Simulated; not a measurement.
**Band-structure calculation, with input and output: LaPd3S4**

System: LaPd3S4 (Pm-3n, 16 atoms in the cell).
Method: DFT PBEsol, scalar-relativistic, plane waves, PAW, no spin polarisation.

The structure derives from a Materials Project entry.

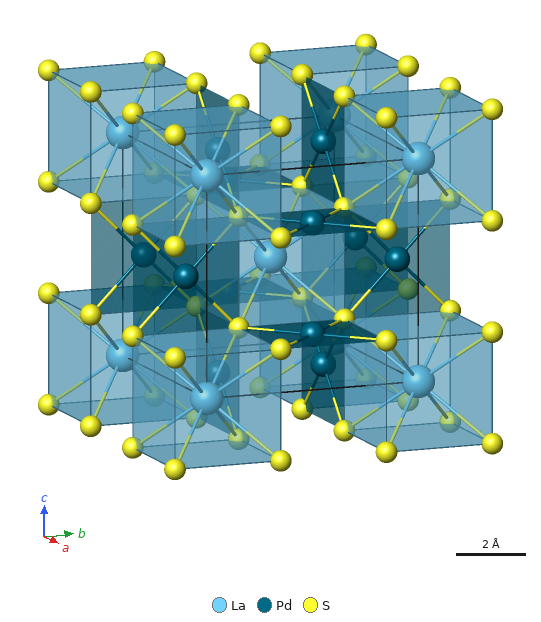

**Figure 1.** The structure as given in the input (polyhedral view of the cell of the calculation, seen slightly off an axis; polyhedra are completed across the faces of the cell). An atom can appear more than once, as a periodic image.

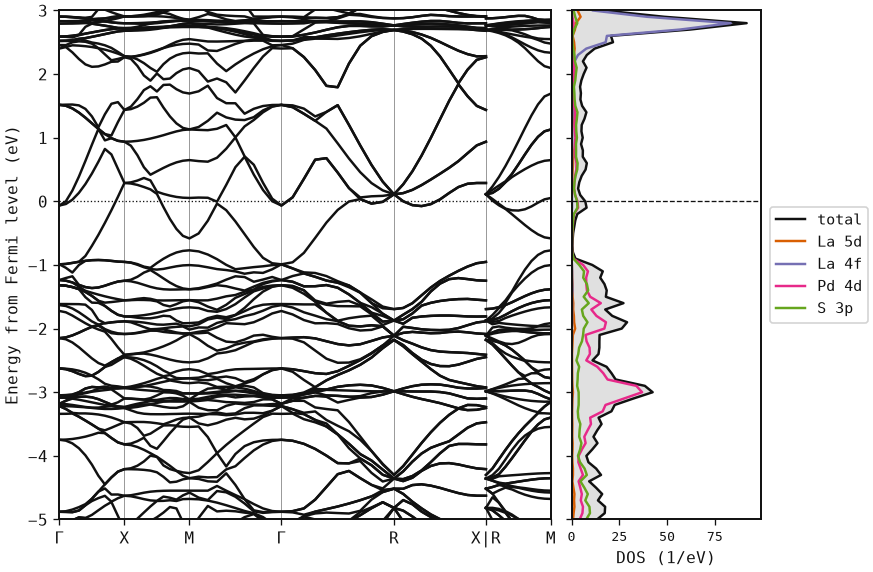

**Figure 2.** Band structure along Γ–X–M–Γ–R–X|R–M and density of states (projected on Löwdin-orthogonalised atomic shells), with energies from the Fermi level. Bands cross the Fermi level: a metal at this level of theory.

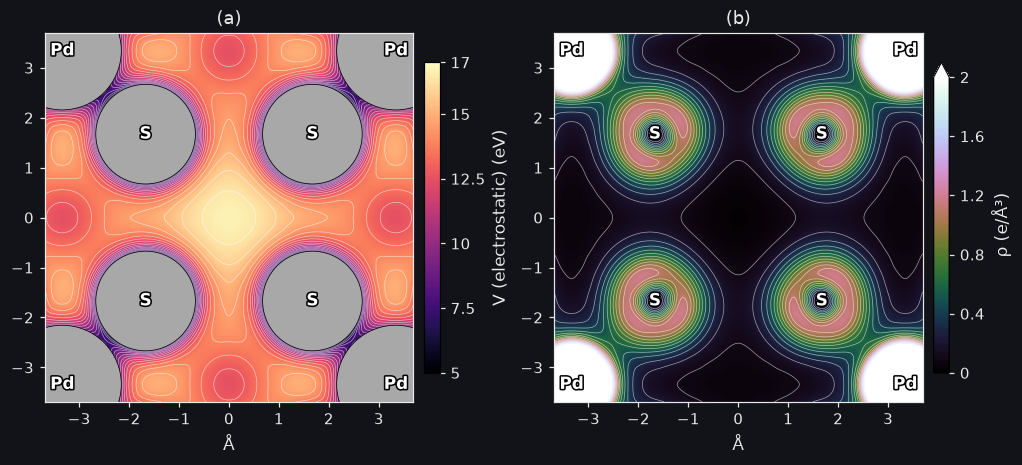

**Figure 3.** (a) electrostatic potential energy of an electron; (b) valence pseudo-density on the (100) plane of the conventional cell. Grey discs, where drawn, cover atomic cores. The section cuts through Pd and S sites. Pd–S (2.36 Å): the density is about 0.59 e/Å³ at the midpoint. Away from the nuclei the density in this plane falls to 0.03 e/Å³ at its lowest. Outside the cores the potential energy rises away from the atoms and is highest about 2.3 Å from the nearest atoms; outside the discs it spans about 11 eV, and its zero is arbitrary. In a PAW calculation such maps are meaningful between the atoms, not at the nuclei.

The input and output of the run follow.

The input
```yaml
crystal:
  lattice:
    - [6.6814328856, 0.0, 0.0]
    - [0.0, 6.6814328856, 0.0]
    - [0.0, 0.0, 6.6814328856]
  atoms:
    - { symbol: La, position: [0.5, 0.5, 0.5] }
    - { symbol: La, position: [0.0, 0.0, 0.0] }
    - { symbol: Pd, position: [0.75, 0.0, 0.5] }
    - { symbol: Pd, position: [0.5, 0.75, 0.0] }
    - { symbol: Pd, position: [0.0, 0.5, 0.75] }
    - { symbol: Pd, position: [0.0, 0.5, 0.25] }
    - { symbol: Pd, position: [0.25, 0.0, 0.5] }
    - { symbol: Pd, position: [0.5, 0.25, 0.0] }
    - { symbol: S, position: [0.75, 0.25, 0.25] }
    - { symbol: S, position: [0.25, 0.25, 0.75] }
    - { symbol: S, position: [0.25, 0.75, 0.25] }
    - { symbol: S, position: [0.75, 0.75, 0.75] }
    - { symbol: S, position: [0.25, 0.75, 0.75] }
    - { symbol: S, position: [0.75, 0.75, 0.25] }
    - { symbol: S, position: [0.25, 0.25, 0.25] }
    - { symbol: S, position: [0.75, 0.25, 0.75] }
basis:
  ecutwfc: 420
kpoints:
  mp_grid: { grid: [6, 6, 6] }
  band_path:
    path:
      - [[0.0, 0.0, 0.0], [0.0, 0.5, 0.0], [0.5, 0.5, 0.0], [0.0, 0.0, 0.0], [0.5, 0.5, 0.5], [0.0, 0.5, 0.0]]
      - [[0.5, 0.5, 0.5], [0.5, 0.5, 0.0]]
    npoints: 10
hamiltonian:
  xc: pbesol
scf:
  occupations: { method: gaussian, width: 0.1 }
  n_extra_bands: 40
output:
  forces: true
  stress: true
  eigenvalues: true
  populations: true
  dos: { projected: true, de: 0.02, nscf_kmesh: { grid: [9, 9, 9] } }
  bader: false
  write_density: true
  write_potential: true
  elf: true
  volumetric_format: npy
```

Launch command:
```bash
dft run input.yaml --threads 4 --pin off --max-ram 10240MiB --backend cpu --events-out ev --progress --plain --runs-dir out
```

What the program printed
```
La: projections on atomic orbitals take those of the free atom [Kr 4d10] 4f0 5s2 5p6 5d1 6s2, of charge +0.00 (hamiltonian.pseudopotentials.projection_atoms); the dataset's partial waves leave at most 1.9e-5 of an orbital's norm unspanned inside its sphere
scf.n_extra_bands = 40 over 89 filled bands (N_el = 178.0): the run solves 129 bands
Engine: dft, aarch64-unknown-linux-gnu
Pseudopotentials: kind: paw
Pseudopotential: La, paw, valence charge 11, recommended cutoff 420 eV (normal), La.paw
Pseudopotential: Pd, paw, valence charge 18, recommended cutoff 420 eV (normal), Pd.paw
Pseudopotential: S, paw, valence charge 6, recommended cutoff 420 eV (normal), S.paw
Functional definition: PBEsol
  exchange = pbesol_x
  correlation = pbesol_c
Crystal: 16 atoms, lattice volume = 298.269 Å³
Basis set: ecut = 420 eV, 5743 PW (Γ), exchange–correlation on 90×90×90 points (8 copies of the dense FFT grid, shifted against one another)
Bands: 129, of which v1, the nominal top of the filled ones, is band 89 counted from 1 (88 counted from 0)
Symmetry: 48 space group operations
Space group: Pm-3n (ITA 223), of the structure as read, at distance tolerance 6.7e-5 Å
k-points: 20 of 216
Non-local potential: La, projectors of the file, l = 0: 3, l = 1: 2, l = 2: 2, l = 3: 3
Non-local potential: Pd, projectors of the file, l = 0: 2, l = 1: 2, l = 2: 2, l = 3: 1
Non-local potential: S, projectors of the file, l = 0: 2, l = 1: 2, l = 2: 2
PAW form: soft (Blöchl's): semilocal exchange-correlation on the pseudo side does not see the compensation charge
PAW frozen core: La, regenerated for the run's functional, and the local potential with it (the file was generated under x = pbe(κ = 0.804, μ = 0.2195149727645171), c = pbe(β = 0.06672455060314922))
PAW frozen core: Pd, regenerated for the run's functional, and the local potential with it (the file was generated under x = pbe(κ = 0.804, μ = 0.2195149727645171), c = pbe(β = 0.06672455060314922))
PAW frozen core: S, regenerated for the run's functional, and the local potential with it (the file was generated under x = pbe(κ = 0.804, μ = 0.2195149727645171), c = pbe(β = 0.06672455060314922))
PAW one-centre angular grid: La, 590 points (default); XC on 64 Gauss nodes
PAW one-centre angular grid: Pd, 590 points (default); XC on 64 Gauss nodes
PAW one-centre angular grid: S, 110 points (default); XC on 64 Gauss nodes
Initial density: superposition of atomic densities (neutral atoms: chi_scale 0, normalization atom), corrected by the library's trained network
Initial wavefunctions: pseudopotential atomic-orbital guess
Functional: x = pbesol(κ = 0.804, μ = 0.12345679012345678), c = pbesol(β = 0.046)
SCF iter   1: F=—  HF=-60858.172094 eV  |F-HF|=—  |Δ(HF+E_count)|=         —  Δρ=8.75e-3  dr2=1.78e-1  ethr=1.77e-3  ⟨swp⟩=5.2  Hψ=9955  notcnv=0  defer=96
preconditioner: auto → Kerker (q_TF=auto, 2.503 Å⁻¹)  [metal: Δε(μ)=0.065 eV  Ē_g=9.629 eV  σ=0.100 eV  W_gap=0.35  n_scr=80 (ndim 8)  ℏωp=24.1 eV  f_vac=0.001  D(μ)=6.24/eV (n_scr^D=32)]
SCF iter   2: F=—  HF=-60858.136178 eV  |F-HF|=—  |Δ(HF+E_count)|=   3.59e-2  Δρ=3.99e-3  dr2=4.09e-2  ethr=1.00e-4  ⟨swp⟩=2.0  Hψ=4378  notcnv=0  defer=152
SCF iter   3: F=—  HF=-60858.126710 eV  |F-HF|=—  |Δ(HF+E_count)|=   9.47e-3  Δρ=7.59e-4  dr2=2.49e-3  ethr=2.30e-5  ⟨swp⟩=2.0  Hψ=2912  notcnv=0  defer=152
SCF iter   4: F=—  HF=-60858.126408 eV  |F-HF|=—  |Δ(HF+E_count)|=   3.02e-4  Δρ=2.42e-4  dr2=2.53e-4  ethr=1.40e-6  ⟨swp⟩=2.0  Hψ=3035  notcnv=0  defer=152
SCF iter   5: F=—  HF=-60858.126435 eV  |F-HF|=—  |Δ(HF+E_count)|=   2.74e-5  Δρ=6.08e-5  dr2=1.60e-5  ethr=1.42e-7  ⟨swp⟩=2.0  Hψ=3054  notcnv=0  defer=152
SCF iter   6: F=—  HF=-60858.126302 eV  |F-HF|=—  |Δ(HF+E_count)|=   1.33e-4  Δρ=1.35e-5  dr2=1.50e-6  ethr=8.97e-9  ⟨swp⟩=2.0  Hψ=2895  notcnv=0  defer=152
SCF iter   7: F=—  HF=-60858.126302 eV  |F-HF|=—  |Δ(HF+E_count)|=   7.76e-9  Δρ=4.85e-6  dr2=2.10e-7  ethr=8.45e-10  ⟨swp⟩=2.0  Hψ=2930  notcnv=0  defer=152
SCF iter   8: F=-60858.126302 eV  HF=-60858.126302 eV  |F-HF|=1.16e-9  |Δ(HF+E_count)|=   4.11e-8  Δρ=1.13e-6  dr2=5.04e-9  ethr=5.62e-11  ⟨swp⟩=14.2  Hψ=18371  notcnv=0
SCF 1 converged in 8 iterations: F = -60858.126302 eV  dr2 = 5.04e-9
  greatest PAW one-centre occupation: 0.999 electrons in one spin orbital (limit 2), on the Pd atom at site 6 (counted from 0), in its partial waves of l = 0
NSCF: frozen V_eff on 62 k-points
NSCF: frozen V_eff on 35 k-points
SCF converged after 8 iterations
Free energy (F): -60858.126302 eV
Harris-Foulkes:  -60858.126302 eV  (|F-HF|=1.16e-9)
Internal energy: -60858.095979 eV  (E = F + TS)
E sigma→0 (E₀):  -60858.111140 eV
Entropy (-TS):   -0.030324 eV (-1.895 meV/atom)
Fermi energy:    12.338381 eV
--- Per-component energies (eV) ---
  E_band       = -1520.710705
  E_kinetic    = 4332.029348
  E_local      = -17299.645613  (includes V_loc(G=0)·N_el)
  E_nonlocal   = 1742.557220
  E_hartree    = 7062.380398
  E_xc         = -2056.825824
  E_vxc        = -2267.466380  (∫ρ·V_xc dr)
  E_paw        = -37444.312418  (= ΣΔE_a)
  E_vpaw       = -2152.945924  (= ΣTr[D̂ρ^β])
  E_aug_tail   = 0.001240  (compensation charges beyond the density's cutoff)
  E_ewald      = -17196.930088
  E_core_change = 2.649758  (= ΣΔE_core)
  E_smearing   = -0.030324  (= −TS)
  E_closure    = 0.000000  (closes the sum)
  Σ components = -60858.126302   (vs F -60858.126302, Δ=0.00e0)
--- Forces (eV/Å), atoms counted from 1 ---
  atom   1  La     0.00000000    -0.00000000     0.00000000
  atom   2  La     0.00000000     0.00000000    -0.00000000
  atom   3  Pd    -0.00000000    -0.00000000     0.00000000
  atom   4  Pd    -0.00000000    -0.00000000     0.00000000
  atom   5  Pd     0.00000000     0.00000000     0.00000000
  atom   6  Pd     0.00000000     0.00000000    -0.00000000
  atom   7  Pd    -0.00000000     0.00000000     0.00000000
  atom   8  Pd     0.00000000    -0.00000000     0.00000000
  atom   9  S      0.00000000     0.00000000    -0.00000000
  atom  10  S      0.00000000    -0.00000000     0.00000000
  atom  11  S      0.00000000    -0.00000000    -0.00000000
  atom  12  S     -0.00000000     0.00000000    -0.00000000
  atom  13  S      0.00000000    -0.00000000     0.00000000
  atom  14  S      0.00000000     0.00000000     0.00000000
  atom  15  S      0.00000000     0.00000000     0.00000000
  atom  16  S      0.00000000    -0.00000000     0.00000000
  max |Σ_I F_I| component: 1.16e-17 eV/Å
--- Stress (GPa, compression-positive) ---
        0.004979      -0.000000       0.000000
       -0.000000       0.004979       0.000000
        0.000000       0.000000       0.004979
  P = ⅓ Tr σ = 0.0050 GPa (0.050 kbar)
--- Band table (eV; the first three rows and the last of 20) ---
  k-point 0: bands = ["-72.4230", "-72.4229", "-72.4229", "-72.4220", "-72.4220", "-72.4220", "-38.3780", "-38.3780", "-38.3780", "-38.3756", "-38.3756", "-38.3756", "-38.3751", "-38.3751", "-38.3751", "-38.3743", "-38.3743", "-38.3743", "-37.8149", "-37.8149", "-37.8141", "-37.7937", "-37.7937", "-37.7937", "-19.8008", "-19.7965", "-4.1867", "-4.1867", "-4.1867", "-3.7995", "-3.7995", "-3.7995", "-2.1898", "-0.8212", "-0.8212", "-0.8212", "-0.5973", "-0.4776", "-0.4776", "-0.4776", "5.2453", "5.2453", "6.0391", "6.2359", "6.2359", "6.2359", "6.6322", "6.6322", "7.1733", "7.1733", "7.1733", "7.1781", "7.1781", "7.1781", "7.4598", "7.4598", "7.4598", "8.5913", "8.5913", "8.9986", "9.1212", "9.1212", "9.1212", "9.1563", "9.1563", "9.1563", "9.2540", "9.2540", "9.2540", "9.2897", "9.2897", "9.7124", "9.7124", "9.7124", "10.1886", "10.1886", "10.1886", "10.6158", "10.7076", "10.7240", "11.0203", "11.0203", "11.0203", "11.1011", "11.1011", "11.1011", "11.3484", "11.3484", "11.3484", "12.2725", "12.2725", "13.8545", "13.8545", "13.8545", "14.7393", "14.7944", "14.7944", "14.8591", "14.8591", "14.8591", "14.9268", "14.9268", "14.9268", "15.1298", "15.1689", "15.1689", "15.1689", "15.2408", "15.2408", "15.2408", "15.7882", "15.7882", "15.7882", "15.8126", "16.2941", "16.2941", "16.7465", "16.7465", "17.5190", "17.6542", "17.7185", "17.7185", "17.7185", "19.1644", "19.1644", "19.1644", "19.8029", "19.8029", "19.9703"]
  k-point 1: bands = ["-72.4230", "-72.4229", "-72.4229", "-72.4221", "-72.4220", "-72.4220", "-38.3780", "-38.3780", "-38.3778", "-38.3757", "-38.3757", "-38.3755", "-38.3753", "-38.3749", "-38.3749", "-38.3744", "-38.3744", "-38.3744", "-37.8149", "-37.8145", "-37.8132", "-37.7951", "-37.7937", "-37.7937", "-19.8005", "-19.7968", "-4.1745", "-4.1626", "-4.1626", "-3.8499", "-3.8272", "-3.8272", "-2.0667", "-0.8223", "-0.8223", "-0.8071", "-0.6133", "-0.6020", "-0.4749", "-0.4749", "5.2936", "5.3797", "6.1188", "6.2417", "6.2417", "6.2549", "6.5704", "6.5861", "6.9984", "6.9984", "7.0858", "7.2950", "7.3725", "7.3725", "7.5018", "7.5018", "7.5473", "8.4258", "8.6257", "8.9335", "8.9335", "9.0058", "9.1062", "9.1168", "9.2139", "9.2682", "9.2682", "9.3085", "9.3236", "9.3594", "9.3594", "9.6128", "9.6128", "9.6668", "10.0167", "10.2906", "10.2906", "10.4619", "10.5728", "10.7210", "10.9407", "10.9456", "10.9456", "10.9534", "11.0118", "11.0118", "11.3828", "11.3940", "11.3940", "12.5140", "12.8066", "13.7082", "13.7082", "13.8344", "14.5433", "14.7824", "14.8501", "14.8864", "14.8915", "14.8915", "14.9611", "14.9611", "14.9904", "15.1358", "15.1514", "15.1514", "15.1745", "15.2181", "15.2181", "15.2264", "15.5292", "15.9323", "15.9323", "16.1173", "16.2126", "16.3556", "16.6660", "16.7815", "16.7985", "17.9191", "17.9740", "17.9740", "18.1269", "18.8512", "18.8512", "19.0728", "19.5581", "19.6950", "19.8471"]
  k-point 2: bands = ["-72.4230", "-72.4229", "-72.4227", "-72.4222", "-72.4220", "-72.4220", "-38.3781", "-38.3781", "-38.3773", "-38.3758", "-38.3758", "-38.3758", "-38.3752", "-38.3747", "-38.3747", "-38.3746", "-38.3745", "-38.3745", "-37.8148", "-37.8146", "-37.8094", "-37.7989", "-37.7937", "-37.7937", "-19.7997", "-19.7975", "-4.1347", "-4.0956", "-4.0956", "-3.9578", "-3.9013", "-3.9013", "-1.7514", "-0.9244", "-0.8242", "-0.8242", "-0.7679", "-0.6561", "-0.4697", "-0.4697", "5.4219", "5.5997", "6.2223", "6.2445", "6.2445", "6.4880", "6.5062", "6.5612", "6.8360", "6.9566", "6.9566", "7.2681", "7.2681", "7.5307", "7.6997", "7.8520", "7.8520", "7.8951", "8.7196", "8.7196", "8.7259", "8.9762", "9.0772", "9.1040", "9.1447", "9.2013", "9.2013", "9.3671", "9.4090", "9.4090", "9.4192", "9.4959", "9.7091", "9.7091", "9.7653", "10.3007", "10.3467", "10.3721", "10.4162", "10.4162", "10.7217", "10.7217", "10.7446", "10.8538", "11.0014", "11.0014", "11.4143", "11.4143", "11.9352", "13.0933", "13.3667", "13.4204", "13.4204", "13.6350", "14.4775", "14.6822", "14.7307", "14.8011", "14.9589", "14.9589", "15.0234", "15.0234", "15.1044", "15.1044", "15.1675", "15.1702", "15.1702", "15.2066", "15.2120", "15.3648", "15.4364", "15.5970", "15.9161", "16.1872", "16.3965", "16.3965", "16.7865", "17.0503", "17.1418", "17.9887", "17.9887", "18.0471", "18.1044", "18.5687", "18.5687", "18.6044", "18.9822", "19.5808", "19.5808"]
  k-point 19: bands = ["-72.4225", "-72.4225", "-72.4225", "-72.4225", "-72.4225", "-72.4225", "-38.3777", "-38.3777", "-38.3757", "-38.3757", "-38.3757", "-38.3757", "-38.3757", "-38.3757", "-38.3748", "-38.3748", "-38.3748", "-38.3748", "-37.8042", "-37.8042", "-37.8042", "-37.8042", "-37.8042", "-37.8042", "-19.7984", "-19.7984", "-4.0262", "-4.0262", "-4.0262", "-4.0262", "-4.0262", "-4.0262", "-0.8584", "-0.8584", "-0.8582", "-0.8582", "-0.8582", "-0.8582", "-0.8582", "-0.8582", "6.0344", "6.0344", "6.0344", "6.0344", "6.0344", "6.0344", "7.5204", "7.5204", "7.5204", "7.5204", "7.5204", "7.5204", "7.8225", "7.8225", "7.8225", "7.8225", "7.9810", "7.9810", "7.9810", "7.9810", "7.9810", "7.9810", "8.0383", "8.0383", "9.3538", "9.3538", "9.3538", "9.3538", "9.3538", "9.3538", "10.1600", "10.1600", "10.1600", "10.1600", "10.2261", "10.2261", "10.2261", "10.2261", "10.2261", "10.2261", "10.4646", "10.4646", "10.4646", "10.4646", "10.4646", "10.4646", "10.6449", "10.6449", "12.4485", "12.4485", "12.4485", "12.4485", "12.4485", "12.4485", "15.0315", "15.0315", "15.0315", "15.0315", "15.0315", "15.0315", "15.1036", "15.1036", "15.1036", "15.1036", "15.1036", "15.1036", "15.2133", "15.2133", "15.6351", "15.6351", "15.6351", "15.6351", "17.1849", "17.1849", "17.1849", "17.1849", "17.1849", "17.1849", "17.8955", "17.8955", "17.8955", "17.8955", "17.8955", "17.8955", "20.4736", "20.4736", "20.6673", "20.6673", "20.6673"]
--- Löwdin populations: 16 sites ---
  site symbol       q [e]
     0     La     11.0038
     1     La     11.0038
     2     Pd     17.1552
     3     Pd     17.1552
     4     Pd     17.1552
     5     Pd     17.1552
     6     Pd     17.1552
     7     Pd     17.1552
     8      S      6.4391
     9      S      6.4391
    10      S      6.4391
    11      S      6.4391
    12      S      6.4391
    13      S      6.4391
    14      S      6.4391
    15      S      6.4391
  spilling = 0.008697 (of n_electrons = 178.000000)
```

Key numbers

| quantity | value |
| --- | --- |
| outcome | converged |
| space group (tolerance 0.01 Å) | Pm-3n (223) |
| electrons treated | 178 |
| free energy | −60858.1263 eV |
| Fermi energy | 12.338 eV |
| gap on the k-point mesh | none (metallic) |
| pressure | 0.00 GPa |
| largest force (length of the vector) | under 0.001 eV/Å |
| hardware | 4 threads of Arm Neoverse N1, 98 GiB of memory available, shared host |
| wall time | 1.7 min (CPU time 6.7 min) |
| peak memory | 1.9 GiB |
